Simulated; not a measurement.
**Zr5Si6O24 (charge −4): geometry relaxation (part 1 of 4)**

- system: Zr5Si6O24 (defect cell, 35 atoms in the cell, total charge −4)
- method: DFT PBE, scalar-relativistic, plane waves, PAW, spin-polarised

The structure derives from a Materials Project entry. It belongs to a series of runs on one base structure; here: V_Zr, charge -4, atoms relaxed at the host's cell.

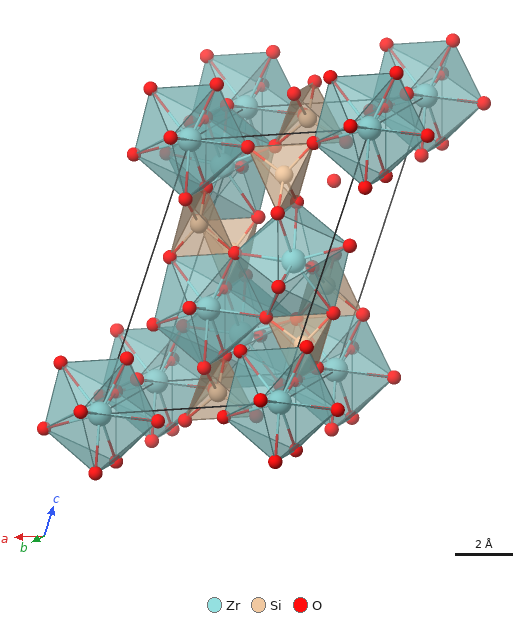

Figure 1. The input geometry (polyhedral view of the cell of the calculation, seen at an oblique angle; polyhedra are completed across the faces of the cell).

Results in brief:

| quantity | value |
| --- | --- |
| outcome | converged |
| electrons treated | 232 |
| free energy | −38360.0995 eV |
| Fermi energy | 9.133 eV |
| gap on the k-point mesh | 3.58 eV |
| net moment of the cell | 0.00 μB |
| integrated absolute moment | 0.00 μB |
| final volume | 402.87 Å³ |
| largest force (length of the vector) at the end | 0.018 eV/Å |
| hardware | 8 threads of Arm Neoverse V1, 24 GiB of memory available, shared host |
| wall time | 76 s (CPU time 9.7 min) |
| peak memory | 2.6 GiB |

The program warns: some starting moments were not kept.

Input file:
```yaml
crystal:
  lattice:
    - [0.0, 6.6775195375, 0.0]
    - [-6.6775195375, 0.0, 0.0]
    - [3.3387597687, -3.3387597687, 9.0352168343]
  atoms:
    - { symbol: Zr, position: [0.0011578202, 8.80048e-05, 0.0009228764] }
    - { symbol: Zr, position: [0.6665120478, 0.6653536127, 0.3314521953] }
    - { symbol: Zr, position: [0.5837976158, 0.0827145395, 0.1661784247] }
    - { symbol: Zr, position: [0.2496495243, 0.7484197171, 0.4977950531] }
    - { symbol: Zr, position: [0.9180408267, 0.4168989741, 0.834559554] }
    - { symbol: Si, position: [0.4993548873, 0.4982631117, -0.0027057795] }
    - { symbol: Si, position: [0.1682970154, 0.1671754085, 0.3350541002] }
    - { symbol: Si, position: [0.833782519, 0.8327247544, 0.6661921744] }
    - { symbol: Si, position: [0.0838364723, 0.5827761075, 0.1661840541] }
    - { symbol: Si, position: [0.7472990398, 0.2460109632, 0.4928234731] }
    - { symbol: Si, position: [0.4206121893, 0.9193229813, 0.8395348711] }
    - { symbol: O, position: [0.2507240804, 0.4494947504, 0.8966593457], spin: 0.25 }
    - { symbol: O, position: [0.9226730211, 0.1057016695, 0.2120133792] }
    - { symbol: O, position: [0.5914015451, 0.7714940349, 0.543451951] }
    - { symbol: O, position: [0.0255903532, 0.337663174, 0.0496707989] }
    - { symbol: O, position: [0.6883544876, 0.0034627445, 0.3749070105] }
    - { symbol: O, position: [0.3573769075, 0.6861094564, 0.7097990631], spin: 0.25 }
    - { symbol: O, position: [0.0256101691, 0.7113911723, 0.0496961685] }
    - { symbol: O, position: [0.6882821594, 0.3707516606, 0.3749807536] }
    - { symbol: O, position: [0.3587335196, 0.0204882372, 0.7085189251], spin: 0.25 }
    - { symbol: O, position: [0.2908791757, 0.1056858525, 0.2120118717] }
    - { symbol: O, position: [0.9537896508, 0.7713451294, 0.5436569905] }
    - { symbol: O, position: [0.6480447229, 0.4468696668, 0.897461573], spin: 0.25 }
    - { symbol: O, position: [0.5608616795, 0.7438773347, 0.1203181091] }
    - { symbol: O, position: [0.2179368759, 0.4138304181, 0.4339220531], spin: 0.25 }
    - { symbol: O, position: [0.8952337865, 0.075177271, 0.7888463697] }
    - { symbol: O, position: [0.3289300509, 0.6410499268, 0.2826795054] }
    - { symbol: O, position: [0.9786458904, 0.3095764879, 0.6226427269], spin: 0.25 }
    - { symbol: O, position: [0.6630922813, 0.9784865945, 0.9575301605] }
    - { symbol: O, position: [0.9551516137, 0.6409363653, 0.2826287546] }
    - { symbol: O, position: [0.6467204959, 0.3107342996, 0.6227447558], spin: 0.25 }
    - { symbol: O, position: [0.2957254959, 0.978189399, 0.9572773964] }
    - { symbol: O, position: [0.2181872092, 0.0189208618, 0.433720325], spin: 0.25 }
    - { symbol: O, position: [0.8948566778, 0.7128476838, 0.7888002736] }
    - { symbol: O, position: [0.5607694439, 0.3757164775, 0.1203447484] }
  host:
    lattice:
      - [-3.3387597687, 3.3387597687, 3.0117389448]
      - [3.3387597687, -3.3387597687, 3.0117389448]
      - [3.3387597687, 3.3387597687, -3.0117389448]
    atoms:
      - { symbol: Zr, position: [0.0, 0.0, 0.0] }
      - { symbol: Zr, position: [0.75, 0.25, 0.5] }
      - { symbol: Si, position: [0.5, 0.5, 0.0] }
      - { symbol: Si, position: [0.25, 0.75, 0.5] }
      - { symbol: O, position: [0.1359052734, 0.3196651601, 0.8162401133] }
      - { symbol: O, position: [0.0696651601, 0.7534250468, 0.6837598867] }
      - { symbol: O, position: [0.0696651601, 0.3859052734, 0.3162401133] }
      - { symbol: O, position: [0.5034250468, 0.3196651601, 0.1837598867] }
      - { symbol: O, position: [0.6803348399, 0.4965749532, 0.8162401133] }
      - { symbol: O, position: [0.6140947266, 0.9303348399, 0.6837598867] }
      - { symbol: O, position: [0.2465749532, 0.9303348399, 0.3162401133] }
      - { symbol: O, position: [0.6803348399, 0.8640947266, 0.1837598867] }
total_charge: -4
basis:
  ecutwfc: 420
  xc_grid: 2
kpoints:
  mp_grid: { grid: [2, 2, 2], shift: [0.0, 0.0, 0.0] }
hamiltonian:
  xc: pbe
scf:
  occupations: { method: gaussian, width: 0.02 }
  lower_state_search: "off"
output:
  forces: true
  stress: false
  eigenvalues: true
  populations: true
  charged_corrections:
    defect_position: [0.33333333, 0.33333333, 0.66666667]
    epsilon: [[13.9362, 0.0, 0.0], [0.0, 13.9362, 0.0], [0.0, 0.0, 12.8342]]
  write_density: true
  write_potential: true
  elf: true
  volumetric_format: npy
magnetization:
  spin_polarized: true
relax:
  adjacent_minimum: "off"
  f_tol: 0.03
  max_steps: 40
```

Launch command:
```bash
dft run input.yaml --threads 8 --pin off --max-ram 16384MiB --backend cpu --events-out ev --progress --plain --runs-dir out
```

Log:
```
Engine: dft, aarch64-unknown-linux-gnu
Pseudopotentials: kind: paw
Pseudopotential: Zr, paw, valence charge 12, recommended cutoff 420 eV (normal), Zr.paw
Pseudopotential: Si, paw, valence charge 4, recommended cutoff 420 eV (normal), Si.paw
Pseudopotential: O, paw, valence charge 6, recommended cutoff 420 eV (normal), O.paw
Functional definition: PBE
  parameter kappa = 0.804
  parameter beta = 0.06672455060314922
  exchange = pbe_x(kappa = kappa, mu = beta*pi^2/3)
  correlation = pbe_c(beta = beta)
Crystal: 35 atoms, lattice volume = 402.874 Å³
Basis set: ecut = 420 eV, 7831 PW (Γ), exchange–correlation on 90×90×144 points (8 copies of the dense FFT grid, shifted against one another)
Bands: 152, of which v1, the nominal top of the filled ones, is band 116 counted from 1 (115 counted from 0)
Symmetry: 1 space group operations
Space group: P1 (ITA 1), of the structure as read, at distance tolerance 7.4e-5 Å
Magnetic group: BNS 1.1 (UNI 1), of the structure as read, at distance tolerance 7.4e-5 Å
k-points: 8
Non-local potential: Zr, projectors of the file, l = 0: 3, l = 1: 2, l = 2: 2, l = 3: 2
Non-local potential: Si, projectors of the file, l = 0: 2, l = 1: 2, l = 2: 2
Non-local potential: O, projectors of the file, l = 0: 2, l = 1: 2, l = 2: 1
PAW form: soft (Blöchl's): semilocal exchange-correlation on the pseudo side does not see the compensation charge
PAW one-centre angular grid: Zr, 590 points (default); XC on 64 Gauss nodes
PAW one-centre angular grid: Si, 110 points (default); XC on 64 Gauss nodes
PAW one-centre angular grid: O, 110 points (default); XC on 64 Gauss nodes
Initial density: superposition of atomic densities (chi_scale 0.1, normalization cell, long waves kept (reshape's long-wave potential 0.48 eV rms))
Starting moments: Σ|m| = 2 μB on 8 of 35 sites
Initial wavefunctions: pseudopotential atomic-orbital guess
Functional: x = pbe(κ = 0.804, μ = 0.2195149727645171), c = pbe(β = 0.06672455060314922)
SCF iter   1: F=—  HF=-38362.094515 eV  |F-HF|=—  |Δ(HF+E_count)|=         —  Δρ=3.82e-2 (↑3.08e-2 ↓3.82e-2)  dr2=2.05e1  dr2_m=3.29e-1  M=0.000 μB ∫|m|=0.449 μB  β_m=0.30  ethr=3.10e-3  ⟨swp⟩=6.0  Hψ=9438  notcnv=0  defer=287
preconditioner: auto → Resta (q_TF=auto, 2.489 Å⁻¹)  ε∞=4.7  [insulator: Δε(μ)=2.103 eV  Ē_g=13.274 eV  σ=0.020 eV  W_gap=1.00  n_scr=110 (ndim 8)  ℏωp=25.6 eV  f_vac=0.009  D(μ)=0.00/eV (n_scr^D=0)  ε∞_Penn≈4.7]
spin=Collinear: Resta preconditioning applied to the charge; magnetization (m = ρ↑ − ρ↓) channel mixes plain (no charge-response kernel on spin).
SCF iter   2: F=—  HF=-38359.415431 eV  |F-HF|=—  |Δ(HF+E_count)|=    2.68e0  Δρ=2.47e-2 (↑2.21e-2 ↓2.47e-2)  dr2=8.48e0  dr2_m=1.77e-1  M=0.000 μB ∫|m|=0.362 μB  β_m=0.30  ethr=3.10e-3  ⟨swp⟩=2.9  Hψ=4193  notcnv=0  defer=488
SCF iter   3: F=—  HF=-38358.263856 eV  |F-HF|=—  |Δ(HF+E_count)|=    1.15e0  Δρ=1.36e-2 (↑1.36e-2 ↓1.12e-2)  dr2=1.16e0  dr2_m=9.70e-2  M=0.000 μB ∫|m|=0.291 μB  β_m=0.30  ethr=3.10e-3  ⟨swp⟩=2.1  Hψ=3238  notcnv=0  defer=488
SCF iter   4: F=—  HF=-38358.261321 eV  |F-HF|=—  |Δ(HF+E_count)|=   2.54e-3  Δρ=5.08e-3 (↑5.08e-3 ↓4.74e-3)  dr2=1.45e-1  dr2_m=5.44e-2  M=0.000 μB ∫|m|=0.224 μB  β_m=0.30  ethr=5.02e-4  ⟨swp⟩=3.4  Hψ=4198  notcnv=0  defer=472
SCF iter   5: F=—  HF=-38358.288174 eV  |F-HF|=—  |Δ(HF+E_count)|=   2.69e-2  Δρ=3.26e-3 (↑3.26e-3 ↓3.16e-3)  dr2=3.79e-2  dr2_m=3.07e-2  M=0.000 μB ∫|m|=0.175 μB  β_m=0.30  ethr=6.23e-5  ⟨swp⟩=2.1  Hψ=2256  notcnv=0  defer=472
SCF iter   6: F=—  HF=-38358.305289 eV  |F-HF|=—  |Δ(HF+E_count)|=   1.71e-2  Δρ=2.31e-3 (↑2.25e-3 ↓2.31e-3)  dr2=5.64e-3  dr2_m=1.74e-2  M=0.000 μB ∫|m|=0.140 μB  β_m=0.30  ethr=1.64e-5  ⟨swp⟩=2.0  Hψ=3664  notcnv=0  defer=472
SCF iter   7: F=—  HF=-38358.312026 eV  |F-HF|=—  |Δ(HF+E_count)|=   6.74e-3  Δρ=1.67e-3 (↑1.66e-3 ↓1.67e-3)  dr2=1.01e-3  dr2_m=9.98e-3  M=0.000 μB ∫|m|=0.110 μB  β_m=0.30  ethr=2.43e-6  ⟨swp⟩=2.0  Hψ=3344  notcnv=0  defer=472
Mixer restart at iter 7: flushing history
spin-set hold released at iteration 7 (site moments contracting): the magnetisation degrees of freedom join the quasi-Newton model from the next iteration; the mixer history was flushed
SCF iter   8: F=—  HF=-38358.314034 eV  |F-HF|=—  |Δ(HF+E_count)|=   2.01e-3  Δρ=1.27e-3 (↑1.26e-3 ↓1.27e-3)  dr2=5.92e-4  dr2_m=5.79e-3  M=0.000 μB ∫|m|=0.087 μB  β_m=0.65  ethr=4.37e-7  ⟨swp⟩=2.0  Hψ=3158  notcnv=0  defer=472
SCF iter   9: F=—  HF=-38358.316986 eV  |F-HF|=—  |Δ(HF+E_count)|=   2.95e-3  Δρ=1.08e-4 (↑1.08e-4 ↓9.55e-5)  dr2=8.22e-5  dr2_m=1.93e-5  M=0.000 μB ∫|m|=0.009 μB  β_m=0.63  ethr=2.55e-7  ⟨swp⟩=3.0  Hψ=3688  notcnv=0  defer=472
iter 10 did not close the SCF: its close was put off for a magnetic moment that had not settled (scf_convergence_deferred on its scf_iter line)
SCF iter  10: F=-38358.317016 eV  HF=-38358.317006 eV  |F-HF|=1.03e-5  |Δ(HF+E_count)|=   1.99e-5  Δρ=4.42e-5 (↑4.42e-5 ↓3.68e-5)  dr2=1.63e-5  dr2_m=4.19e-6  M=0.000 μB ∫|m|=0.004 μB  β_m=0.81  ethr=9.70e-9  ⟨swp⟩=20.6  Hψ=26382  notcnv=0
iter 11 did not close the SCF: its close was put off for a magnetic moment that had not settled (scf_convergence_deferred on its scf_iter line)
SCF iter  11: F=-38358.317020 eV  HF=-38358.317020 eV  |F-HF|=2.25e-7  |Δ(HF+E_count)|=   1.39e-5  Δρ=1.22e-5 (↑1.18e-5 ↓1.22e-5)  dr2=3.35e-6  dr2_m=8.52e-8  M=0.000 μB ∫|m|=0.001 μB  β_m=0.91  ethr=7.04e-9  ⟨swp⟩=9.8  Hψ=18387  notcnv=0
SCF iter  12: F=-38358.317021 eV  HF=-38358.317021 eV  |F-HF|=6.42e-7  |Δ(HF+E_count)|=   1.46e-6  Δρ=1.01e-5 (↑8.51e-6 ↓1.01e-5)  dr2=1.14e-6  dr2_m=1.76e-8  M=0.000 μB ∫|m|=0.000 μB  ethr=1.44e-9  ⟨swp⟩=8.2  Hψ=16749  notcnv=0
WARN: the starting moments were not kept: the SCF closed with an absolute magnetisation of 2.3e-4 μB, where they sum to 2 μB in size (8 sites). That is at most 0.1 of that sum. Measured as dr2_m measures the in/out step, that magnetisation stands 4.2e-9 eV from none, at or under the dr2_threshold of 2.3e-5 eV: it is no larger than a step whose dr2_m would equal this threshold. The system may hold no moment; this SCF shows only that its start led to no more than that. To try another start: raise the starting moments (crystal.atoms[].spin, magnetization.per_species, magnetization.initial_magnetization, or on a non-collinear deck that types none of these the spinor_matrix: blocks that start its atoms; where the total moment is fixed, keep their sum and leave initial_magnetization as it is; typed ones take the place of any that the run laid by itself, positive ones on a crystal's lanthanoids without a Hubbard term where scf.initial_density.shell_occupations: [] is typed) or, if the notice of its spin-set hold's release reads "site moments contracting" or "site moments show no strong build", lengthen the hold (scf.mixing.spin_hold: { on: { confirm: 4 } }). Each may lead to a state that holds a moment. A second SCF, from the converged charge density, with the starting moments and any scf.initial_density.shell_occupations laid on it anew, would have followed, and was not run: the deck does not ask for one (magnetization.retry_lost_moments is false, the default). To let it run, set magnetization.retry_lost_moments: true and run the deck again, where that key's refused combinations let it; where memory then withholds it, that run's warning says so.
SCF 1 converged in 12 iterations: F = -38358.317021 eV  dr2 = 1.14e-6
  greatest PAW one-centre occupation: 0.995 electrons in one spin orbital (limit 2), on the Zr atom at site 2 (counted from 0), in its partial waves of l = 0
relax step   1: F+E_penalty+E_count = -38358.31702067 eV  Δ(F+E_penalty+E_count) = +0.000e0 eV  max|allowed force component| = 5.545e0 eV/Å  Δτ_max = 0.0000 Å  (12 SCF iters, dr2 threshold 2.25e-5 eV, accepted)
Initial density: handed on by an earlier stage of this run
Starting moments: Σ|m| = 2 μB on 8 of 35 sites; this step starts from the density that it was given
Initial wavefunctions: those handed on with the density
iter 1 solved again at ethr=2.10e-4 eV; its pass at ethr=3.10e-3 eV (dr2=4.87e-1 eV) is discarded
SCF iter   1: F=—  HF=-38359.910774 eV  |F-HF|=—  |Δ(HF+E_count)|=         —  Δρ=7.14e-3 (↑7.14e-3 ↓6.07e-3)  dr2=4.80e-1  dr2_m=8.92e-3  M=0.000 μB ∫|m|=0.033 μB  β_m=0.30  ethr=2.10e-4  ⟨swp⟩=1.5  Hψ=8476  notcnv=0  defer=432
preconditioner: auto → Resta (q_TF=auto, 2.489 Å⁻¹)  ε∞=4.8  [insulator: Δε(μ)=2.543 eV  Ē_g=13.163 eV  σ=0.020 eV  W_gap=1.00  n_scr=110 (ndim 8)  ℏωp=25.6 eV  f_vac=0.012  D(μ)=0.00/eV (n_scr^D=0)  ε∞_Penn≈4.8]
spin=Collinear: Resta preconditioning applied to the charge; magnetization (m = ρ↑ − ρ↓) channel mixes plain (no charge-response kernel on spin).
SCF iter   2: F=—  HF=-38359.846806 eV  |F-HF|=—  |Δ(HF+E_count)|=   6.40e-2  Δρ=4.77e-3 (↑4.77e-3 ↓4.08e-3)  dr2=2.10e-1  dr2_m=4.86e-3  M=0.000 μB ∫|m|=0.024 μB  β_m=0.54  ethr=2.07e-4  ⟨swp⟩=2.0  Hψ=2377  notcnv=0  defer=437
SCF iter   3: F=—  HF=-38359.806286 eV  |F-HF|=—  |Δ(HF+E_count)|=   4.05e-2  Δρ=1.41e-3 (↑1.41e-3 ↓1.29e-3)  dr2=3.54e-2  dr2_m=3.84e-4  M=0.000 μB ∫|m|=0.010 μB  β_m=0.58  ethr=9.04e-5  ⟨swp⟩=2.0  Hψ=3735  notcnv=0  defer=478
SCF iter   4: F=—  HF=-38359.798927 eV  |F-HF|=—  |Δ(HF+E_count)|=   7.36e-3  Δρ=3.90e-4 (↑3.90e-4 ↓3.71e-4)  dr2=2.78e-3  dr2_m=5.46e-6  M=0.000 μB ∫|m|=0.001 μB  β_m=0.79  ethr=1.52e-5  ⟨swp⟩=2.0  Hψ=3292  notcnv=0  defer=480
SCF iter   5: F=—  HF=-38359.798885 eV  |F-HF|=—  |Δ(HF+E_count)|=   4.26e-5  Δρ=1.76e-4 (↑1.75e-4 ↓1.76e-4)  dr2=4.41e-4  dr2_m=1.31e-6  M=0.000 μB ∫|m|=0.001 μB  β_m=0.74  ethr=1.20e-6  ⟨swp⟩=2.0  Hψ=3694  notcnv=0  defer=480
iter 6 did not close the SCF: its close was put off for a magnetic moment that had not settled (scf_convergence_deferred on its scf_iter line)
SCF iter   6: F=-38359.798878 eV  HF=-38359.798872 eV  |F-HF|=5.70e-6  |Δ(HF+E_count)|=   1.21e-5  Δρ=6.13e-5 (↑5.95e-5 ↓6.13e-5)  dr2=5.92e-5  dr2_m=3.04e-7  M=0.000 μB ∫|m|=0.000 μB  β_m=0.77  ethr=4.31e-8  ⟨swp⟩=17.6  Hψ=23331  notcnv=0
SCF iter   7: F=-38359.798900 eV  HF=-38359.798895 eV  |F-HF|=4.28e-6  |Δ(HF+E_count)|=   2.30e-5  Δρ=1.45e-5 (↑1.45e-5 ↓1.44e-5)  dr2=4.96e-6  dr2_m=3.35e-9  M=0.000 μB ∫|m|=0.000 μB  ethr=2.55e-8  ⟨swp⟩=10.1  Hψ=18996  notcnv=0
the starting moments were not kept: the SCF closed with an absolute magnetisation of 4.6e-5 μB, where they sum to 2 μB in size (8 sites). That is at most 0.1 of that sum. Measured as dr2_m measures the in/out step, that magnetisation stands 2.1e-10 eV from none, at or under the dr2_threshold of 1.0e-4 eV: it is no larger than a step whose dr2_m would equal this threshold.
SCF 2 converged in 7 iterations: F = -38359.798900 eV  dr2 = 4.96e-6
[... from here on the iterations of each SCF are left out, up to the last one ...]
relax step   2: F+E_penalty+E_count = -38359.79889973 eV  Δ(F+E_penalty+E_count) = -1.482e0 eV  max|allowed force component| = 1.914e0 eV/Å  Δτ_max = 0.1339 Å  (7 SCF iters, dr2 threshold 1.00e-4 eV, accepted)
preconditioner: auto → Resta (q_TF=auto, 2.489 Å⁻¹)  ε∞=4.0  [insulator: Δε(μ)=3.377 eV  Ē_g=15.907 eV  σ=0.020 eV  W_gap=1.00  n_scr=110 (ndim 8)  ℏωp=27.6 eV  f_vac=0.016  D(μ)=0.00/eV (n_scr^D=0)  ε∞_Penn≈4.0]
spin=Collinear: Resta preconditioning applied to the charge; magnetization (m = ρ↑ − ρ↓) channel mixes plain (no charge-response kernel on spin).
the starting moments were not kept: the SCF closed with an absolute magnetisation of 6.3e-5 μB, where they sum to 2 μB in size (8 sites). That is at most 0.1 of that sum. Measured as dr2_m measures the in/out step, that magnetisation stands 1.7e-10 eV from none, at or under the dr2_threshold of 1.0e-4 eV: it is no larger than a step whose dr2_m would equal this threshold.
SCF 3 converged in 5 iterations: F = -38359.983727 eV  dr2 = 7.95e-6
relax step   3: F+E_penalty+E_count = -38359.98372727 eV  Δ(F+E_penalty+E_count) = -1.848e-1 eV  max|allowed force component| = 9.918e-1 eV/Å  Δτ_max = 0.0336 Å  (5 SCF iters, dr2 threshold 1.00e-4 eV, accepted)
preconditioner: auto → Resta (q_TF=auto, 2.489 Å⁻¹)  ε∞=4.0  [insulator: Δε(μ)=3.536 eV  Ē_g=15.918 eV  σ=0.020 eV  W_gap=1.00  n_scr=110 (ndim 8)  ℏωp=27.6 eV  f_vac=0.016  D(μ)=0.00/eV (n_scr^D=0)  ε∞_Penn≈4.0]
spin=Collinear: Resta preconditioning applied to the charge; magnetization (m = ρ↑ − ρ↓) channel mixes plain (no charge-response kernel on spin).
the starting moments were not kept: the SCF closed with an absolute magnetisation of 8.0e-5 μB, where they sum to 2 μB in size (8 sites). That is at most 0.1 of that sum. Measured as dr2_m measures the in/out step, that magnetisation stands 5.6e-10 eV from none, at or under the dr2_threshold of 1.0e-4 eV: it is no larger than a step whose dr2_m would equal this threshold.
SCF 4 converged in 5 iterations: F = -38360.097775 eV  dr2 = 2.04e-5
  greatest PAW one-centre occupation: 0.995 electrons in one spin orbital (limit 2), on the Zr atom at site 3 (counted from 0), in its partial waves of l = 0
relax step   4: F+E_penalty+E_count = -38360.09777504 eV  Δ(F+E_penalty+E_count) = -1.140e-1 eV  max|allowed force component| = 9.600e-2 eV/Å  Δτ_max = 0.0393 Å  (5 SCF iters, dr2 threshold 1.00e-4 eV, accepted)
SCF iter   1: F=—  HF=-38360.099541 eV  |F-HF|=—  |Δ(HF+E_count)|=         —  Δρ=4.01e-4 (↑4.01e-4 ↓3.70e-4)  dr2=1.06e-3  dr2_m=4.26e-5  M=0.000 μB ∫|m|=0.003 μB  β_m=0.30  ethr=6.58e-6  ⟨swp⟩=2.0  Hψ=4528  notcnv=0  defer=496
preconditioner: auto → Resta (q_TF=auto, 2.489 Å⁻¹)  ε∞=4.0  [insulator: Δε(μ)=3.577 eV  Ē_g=15.917 eV  σ=0.020 eV  W_gap=1.00  n_scr=110 (ndim 8)  ℏωp=27.6 eV  f_vac=0.016  D(μ)=0.00/eV (n_scr^D=0)  ε∞_Penn≈4.0]
spin=Collinear: Resta preconditioning applied to the charge; magnetization (m = ρ↑ − ρ↓) channel mixes plain (no charge-response kernel on spin).
SCF iter   2: F=—  HF=-38360.099512 eV  |F-HF|=—  |Δ(HF+E_count)|=   2.89e-5  Δρ=2.87e-4 (↑2.87e-4 ↓2.67e-4)  dr2=5.72e-4  dr2_m=2.33e-5  M=0.000 μB ∫|m|=0.002 μB  β_m=0.65  ethr=4.55e-7  ⟨swp⟩=1.0  Hψ=2800  notcnv=0  defer=496
SCF iter   3: F=—  HF=-38360.099481 eV  |F-HF|=—  |Δ(HF+E_count)|=   3.18e-5  Δρ=6.03e-5 (↑6.03e-5 ↓5.90e-5)  dr2=4.27e-5  dr2_m=8.86e-8  M=0.000 μB ∫|m|=0.000 μB  β_m=0.57  ethr=2.46e-7  ⟨swp⟩=2.0  Hψ=3065  notcnv=0  defer=496
SCF iter   4: F=—  HF=-38360.099542 eV  |F-HF|=—  |Δ(HF+E_count)|=   6.19e-5  Δρ=1.68e-5 (↑1.65e-5 ↓1.68e-5)  dr2=3.62e-6  dr2_m=1.03e-8  M=0.000 μB ∫|m|=0.000 μB  β_m=0.78  ethr=1.84e-8  ⟨swp⟩=2.0  Hψ=3224  notcnv=0  defer=496
SCF iter   5: F=—  HF=-38360.099544 eV  |F-HF|=—  |Δ(HF+E_count)|=   1.18e-6  Δρ=5.13e-6 (↑5.13e-6 ↓4.73e-6)  dr2=3.45e-7  dr2_m=1.20e-9  M=0.000 μB ∫|m|=0.000 μB  β_m=0.80  ethr=1.56e-9  ⟨swp⟩=2.0  Hψ=3046  notcnv=0  defer=496
SCF iter   6: F=-38360.099544 eV  HF=-38360.099544 eV  |F-HF|=1.06e-8  |Δ(HF+E_count)|=   1.49e-7  Δρ=1.93e-6 (↑1.93e-6 ↓1.82e-6)  dr2=5.01e-8  dr2_m=9.04e-11  M=0.000 μB ∫|m|=0.000 μB  ethr=4.31e-11  ⟨swp⟩=13.8  Hψ=17248  notcnv=0
the starting moments were not kept: the SCF closed with an absolute magnetisation of 4.6e-6 μB, where they sum to 2 μB in size (8 sites). That is at most 0.1 of that sum. Measured as dr2_m measures the in/out step, that magnetisation stands 2.2e-12 eV from none, at or under the dr2_threshold of 1.0e-7 eV: it is no larger than a step whose dr2_m would equal this threshold.
SCF 5 converged in 6 iterations: F = -38360.099544 eV  dr2 = 5.01e-8
relax step   5: F+E_penalty+E_count = -38360.09954376 eV  Δ(F+E_penalty+E_count) = -1.769e-3 eV  max|allowed force component| = 1.771e-2 eV/Å  Δτ_max = 0.0070 Å  (6 SCF iters, accepted)
```
